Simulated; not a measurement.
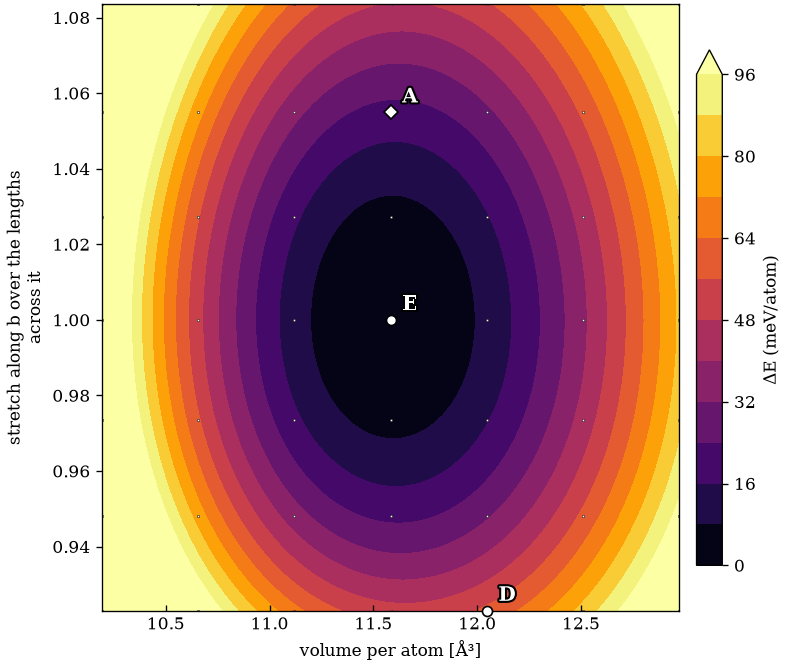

Al₂InN₃ (Cmc2_1, No. 36; 12 atoms in the cell). The energy is mapped over volume and the cell's shape. Coordinates scanned: (1) volume per atom; (2) stretch along b over the lengths across it, relative to the relaxed cell. Nothing is relaxed (fractional coordinates fixed). The grid has 7 × 7 points. Points are written as (first, second). All energies are given in meV/atom relative to the lowest grid point. The calculation used an electronic-structure code, DFT LDA, scalar-relativistic, plane waves, PAW. Settings: cutoff 520 eV, k-mesh 6×6×6, gaussian smearing 0.05 eV, no spin polarisation.

Drawn: filled contours, dots at the grid points, one colour for all values above the top of the scale, lettered points. Between grid points the surface is interpolated.

Question: Rank the lettered points by energy, lowest first.

Answer: E (0 meV/atom), A (21 meV/atom), D (58 meV/atom).

PAW datasets: the set soft_1.

The run behind this (12 atoms in its input) needed 16 min on 4 threads of Arm Neoverse N1. Launch command: `dft run input.yaml --threads 4 --pin off --max-ram 8192MiB --backend cpu --events-out ev --progress --plain --runs-dir out`. The host was shared with other jobs. The program was a development build.
